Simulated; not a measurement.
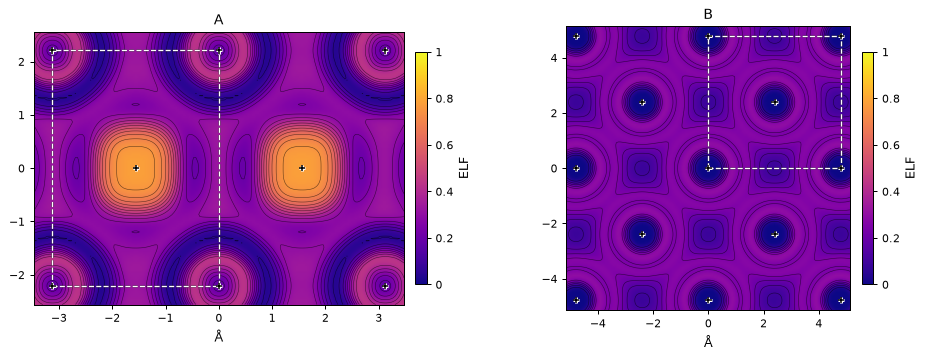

The ELF of 2 systems, each on a plane through atoms (crosses mark nuclei in the plane).

Level of theory: DFT PBE, spin-orbit coupling, plane waves, PAW.

System 1: In, the (010) plane of the standardised cell. Space group I4/mmm.

```xyz
4
Lattice="3.3902 3.3902 0.0000 -3.3902 3.3902 0.0000 0.0000 0.0000 4.7845" Properties=species:S:1:pos:R:3 pbc="T T T"
In    0.0000    0.0000    0.0000
In   -1.6951    1.6951    2.3923
In    0.0000    3.3902    0.0000
In    1.6951    1.6951    2.3923
```

System 2: MgRh, the (101̄) plane of the conventional cell. Space group Pm-3m.

> Match each panel to its system.

Panel A is system 2, MgRh: the plane holds Mg and Rh. Mg–Rh (2.70 Å): the ELF is about 0.30 at the midpoint (no localised pair shows between them). Panel B is system 1, In: the plane holds In. In–In (3.39 Å): the ELF is about 0.25 at the midpoint; no localised pair shows between them.

Of two timed runs behind this (PBE single point with spin-orbit coupling), the shorter took 19 s of wall time and the longer 35 s, on one thread (processor not recorded). The program was a development build.
